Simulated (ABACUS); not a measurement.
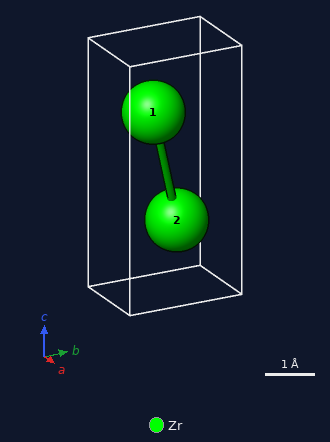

*The structure as given in the input (ball-and-stick view of the cell of the calculation, seen slightly off an axis; atoms are numbered from 1 in the order of the input).*

Near neighbours in the crystal (not all of them lie inside the picture): Zr has 12 Zr at 3.22 to 3.27 Å.

Single-point calculation at one volume of an equation of state, with input and output: Zr (part 1 of 2)

The run: single-point calculation at one volume of an equation of state of Zr (P6₃/mmc, 2 atoms in the cell). Method and program: Kohn-Sham DFT of a periodic cell, PBE, PseudoDojo NC SR 0.4.1 PBE standard, no spin polarisation (ABACUS 3.10.1).

The structure derives from an entry of the Crystallography Open Database. It belongs to a series of runs on one base structure; here: volume scaled by 1.04.

**The program's output**
```
ABACUS v3.10.1

               Atomic-orbital Based Ab-initio Computation at UStc

 ------------------------------------------------------------------------------------

 READING GENERAL INFORMATION
                           global_out_dir = OUT.Zr/
                           global_in_card = INPUT
                               pseudo_dir = ./
                              orbital_dir = ./
                                    DSIZE = 4
                                    GSIZE = 1

 READING UNITCELL INFORMATION
                                    ntype = 1
                  lattice constant (Bohr) = 1.88973
              lattice constant (Angstrom) = 1

 READING ATOM TYPE 1
                               atom label = Zr
                      L=0, number of zeta = 4
                      L=1, number of zeta = 3
                      L=2, number of zeta = 3
                      L=3, number of zeta = 1
             number of atom for this type = 2

                        TOTAL ATOM NUMBER = 2
DIRECT COORDINATES
    atom                   x                   y                   z     mag                  vx                  vy                  vz
taud_Zr1            0.6666666667        0.3333333333        0.7500000000  0.0000        0.0000000000        0.0000000000        0.0000000000
taud_Zr2            0.3333333333        0.6666666667        0.2500000000  0.0000        0.0000000000        0.0000000000        0.0000000000

                          Volume (Bohr^3) = 326.781
                             Volume (A^3) = 48.424

 Lattice vectors: (Cartesian coordinate: in unit of a_0)
             +3.27453                  +0                  +0
             -1.63727            +2.83583                  +0
                   +0                  +0            +5.21473
 Reciprocal vectors: (Cartesian coordinate: in unit of 2 pi/a_0)
            +0.305387           +0.176315                  -0
                   -0           +0.352631                  -0
                   +0                  -0           +0.191764
 The esolver type has been set to : ksdft_lcao

                PAO radial cut off (Bohr) = 10

 Read in pseudopotential file is Zr.upf
                     pseudopotential type = NC
          exchange-correlation functional = PBE
                 nonlocal core correction = 1
                        valence electrons = 12
                                     lmax = 2
                           number of zeta = 4
                     number of projectors = 6
                           L of projector = 0
                           L of projector = 0
                           L of projector = 1
                           L of projector = 1
                           L of projector = 2
                           L of projector = 2
     initial pseudo atomic orbital number = 20

 SETUP THE ELECTRONS NUMBER
            electron number of element Zr = 12
      total electron number of element Zr = 24
            AUTOSET number of electrons:  = 24
                           occupied bands = 12
                                   NLOCAL = 70
                                   NBANDS = 16
                                   NBANDS = 16
                                   NLOCAL = 70

%%%%%%%%%%%%%%%%%%%%%%%%%%%%%%%%%%%%%%%%%%%%%%%%%%%%%%%%%%%%%%%%%%%%%%%%%%%%%%%%%%%%%%%%%%%%%%%%%%%%%%%%%%
 Warning: the number of valence electrons in pseudopotential > 4 for Zr: [Kr] 4d2 5s2
 Pseudopotentials with additional electrons can yield (more) accurate outcomes, but may be less efficient.
 If you're confident that your chosen pseudopotential is appropriate, you can safely ignore this warning.
%%%%%%%%%%%%%%%%%%%%%%%%%%%%%%%%%%%%%%%%%%%%%%%%%%%%%%%%%%%%%%%%%%%%%%%%%%%%%%%%%%%%%%%%%%%%%%%%%%%%%%%%%%

 SETUP THE PLANE WAVE BASIS
 energy cutoff for charge/potential (unit:Ry) = 400
            fft grid for charge/potential = [ 40, 40, 64 ]
                        fft grid division = [ 5, 5, 4 ]
        big fft grid for charge/potential = [ 8, 8, 16 ]
                                     nbxx = 256
                                     nrxx = 25600

 SETUP PLANE WAVES FOR CHARGE/POTENTIAL
                    number of plane waves = 44079
                         number of sticks = 1045

 PARALLEL PW FOR CHARGE/POTENTIAL
     PROC   COLUMNS(POT)             PW
        1            261          11021
        2            262          11020
        3            261          11019
        4            261          11019
 --------------- sum -------------------
        4           1045          44079
                            number of |g| = 1875
                                  max |g| = 36.1747
                                  min |g| = 0.124348

----------- Double Check Mixing Parameters Begin ------------
mixing_type: broyden
mixing_beta: 0.7
mixing_gg0: 1
mixing_gg0_min: 0.1
mixing_ndim: 8
----------- Double Check Mixing Parameters End ------------

 LATTICE VECTORS: (CARTESIAN COORDINATE: IN UNIT OF A0)
             +3.27453                  +0                  +0
             -1.63727            +2.83583                  +0
                   +0                  +0            +5.21473
                       right hand lattice = 1
                                   NORM_A = 3.27453
                                   NORM_B = 3.27453
                                   NORM_C = 5.21473
                           ALPHA (DEGREE) = 90
                           BETA  (DEGREE) = 90
                           GAMMA (DEGREE) = 120

 The lattice vectors have been changed (STRU_SIMPLE.cif)

(for optimal symmetric configuration:)
                             BRAVAIS TYPE = 4
                     BRAVAIS LATTICE NAME = 04. Hexagonal cell
                                    ibrav = 4
                                    IBRAV = 4
                                  BRAVAIS = HEXAGONAL CELL
                       LATTICE CONSTANT A = 3.27453
                                C/A RATIO = 1.59251
Original cell was already a primitive cell.
                        ROTATION MATRICES = 24
              PURE POINT GROUP OPERATIONS = 12
                   SPACE GROUP OPERATIONS = 24
                                       C2 = 3
                                       C3 = 2
                                       C4 = 0
                                       C6 = 0
                                       S1 = 3
                                       S3 = 0
                                       S4 = 0
                                       S6 = 2
                              POINT GROUP = D_3d
                                       C2 = 7
                                       C3 = 2
                                       C4 = 0
                                       C6 = 2
                                       S1 = 7
                                       S3 = 2
                                       S4 = 0
                                       S6 = 2
               POINT GROUP IN SPACE GROUP = D_6h

 SETUP K-POINTS
                                    nspin = 1
                   Input type of k points = Monkhorst-Pack(Gamma)
                                   nkstot = 405
                       right hand lattice = 1
(for reciprocal lattice: )
                             BRAVAIS TYPE = 4
                     BRAVAIS LATTICE NAME = 04. Hexagonal cell
                                    ibrav = 4
                       right hand lattice = 1
(for k-lattice: )
                             BRAVAIS TYPE = 4
                     BRAVAIS LATTICE NAME = 04. Hexagonal cell
                                    ibrav = 4
                       right hand lattice = 1
                        ROTATION MATRICES = 24
                               nkstot_ibz = 36
K-POINTS REDUCTION ACCORDING TO SYMMETRY
     IBZ    DIRECT_X    DIRECT_Y    DIRECT_Z  WEIGHT  ibz2bz
       1  0.00000000  0.00000000  0.00000000  0.0025       0
       2 -0.11111111  0.11111111  0.00000000  0.0148       1
       3 -0.22222222  0.22222222  0.00000000  0.0148       2
       4 -0.33333333  0.33333333  0.00000000  0.0148       3
       5 -0.44444444  0.44444444  0.00000000  0.0148       4
       6 -0.11111111  0.22222222  0.00000000  0.0148      10
       7 -0.22222222  0.33333333  0.00000000  0.0296      11
       8 -0.33333333  0.44444444  0.00000000  0.0296      12
       9  0.44444444  0.44444444  0.00000000  0.0148      13
      10 -0.22222222  0.44444444  0.00000000  0.0148      20
      11  0.44444444  0.33333333  0.00000000  0.0296      21
      12  0.33333333  0.33333333  0.00000000  0.0049      30
      13  0.00000000  0.00000000  0.20000000  0.0049      81
      14 -0.11111111  0.11111111  0.20000000  0.0296      82
      15 -0.22222222  0.22222222  0.20000000  0.0296      83
      16 -0.33333333  0.33333333  0.20000000  0.0296      84
      17 -0.44444444  0.44444444  0.20000000  0.0296      85
      18 -0.11111111  0.22222222  0.20000000  0.0296      91
      19 -0.22222222  0.33333333  0.20000000  0.0593      92
      20 -0.33333333  0.44444444  0.20000000  0.0593      93
      21  0.44444444  0.44444444  0.20000000  0.0296      94
      22 -0.22222222  0.44444444  0.20000000  0.0296     101
      23  0.44444444  0.33333333  0.20000000  0.0593     102
      24  0.33333333  0.33333333  0.20000000  0.0099     111
      25  0.00000000  0.00000000  0.40000000  0.0049     162
      26 -0.11111111  0.11111111  0.40000000  0.0296     163
      27 -0.22222222  0.22222222  0.40000000  0.0296     164
      28 -0.33333333  0.33333333  0.40000000  0.0296     165
      29 -0.44444444  0.44444444  0.40000000  0.0296     166
      30 -0.11111111  0.22222222  0.40000000  0.0296     172
[... 6 further k points ...]

                               nkstot now = 36
[... K-POINTS DIRECT COORDINATES: 36 rows ...]

           k-point number in this process = 36
       minimum distributed K point number = 36
[... stars of the k points ...]

[... K-POINTS CARTESIAN COORDINATES: 36 rows ...]

[... K-POINTS DIRECT COORDINATES: 36 rows ...]

 SETUP PLANE WAVES FOR WAVE FUNCTIONS
     energy cutoff for wavefunc (unit:Ry) = 100
              fft grid for wave functions = [ 40, 40, 64 ]
                    number of plane waves = 7283
                         number of sticks = 313

 PARALLEL PW FOR WAVE FUNCTIONS
     PROC   COLUMNS(POT)             PW
        1             78           1820
        2             78           1820
        3             79           1825
        4             78           1818
 --------------- sum -------------------
        4            313           7283

 SET NONLOCAL PSEUDOPOTENTIAL PROJECTORS
 max number of nonlocal projetors among all species is 6

 -------------------------------------------
 SELF-CONSISTENT
 -------------------------------------------

 SETUP SEARCHING RADIUS FOR PROGRAM TO SEARCH ADJACENT ATOMS
                  longest orb rcut (Bohr) = 8
   longest nonlocal projector rcut (Bohr) = 1.58
                     search radius (Bohr) = 19.2
              searching radius is (Bohr)) = 19.2
         searching radius unit is (Bohr)) = 1.89
                         PeriodicBoundary = 1
                        Radius(unit:lat0) = 10.1
                                   glayer = [ 5, 5, 3 ]
                             glayer_minus = [ 4, 4, 2 ]

Find the coordinate range of the input atom(unit:lat0).
                                  min_tau = [ -19.6, -10.4, -9.13 ]
                                  max_tau = [ 21.3, 13.2, 14.3 ]
                                BoxNumber = [ 9, 9, 5 ]

 SETUP EXTENDED REAL SPACE GRID FOR GRID INTEGRATION
                          real space grid = [ 40, 40, 64 ]
                 big cell numbers in grid = [ 8, 8, 16 ]
             meshcell numbers in big cell = [ 5, 5, 4 ]
                        extended fft grid = [ 12, 12, 13 ]
                dimension of extened grid = [ 33, 33, 43 ]
                            UnitCellTotal = 75
              Atom number in sub-FFT-grid = 2
    Local orbitals number in sub-FFT-grid = 70
                                ParaV.nnr = 64317
                                 init_chg = atomic

 LCAO ALGORITHM --------------- ION=   1  ELEC=   1--------------------------------

 Density error is 0.0449643000918
----------------------------------------------------------
     Energy           Rydberg                 eV
----------------------------------------------------------
 E_KohnSham     -202.4753832074      -2754.8189163548
 E_Harris       -203.9151579682      -2774.4080569370
 E_Fermi        1.0100465585         13.7423884415
----------------------------------------------------------

 LCAO ALGORITHM --------------- ION=   1  ELEC=   2--------------------------------

 Density error is 0.0102128382816
----------------------------------------------------------
     Energy           Rydberg                 eV
----------------------------------------------------------
 E_KohnSham     -202.4811632443      -2754.8975577909
 E_Harris       -202.4727445601      -2754.7830157155
 E_Fermi        0.9925082304         13.5037672449
----------------------------------------------------------
```

The command was `OMP_NUM_THREADS=1 mpirun -np 4 abacus > log`.
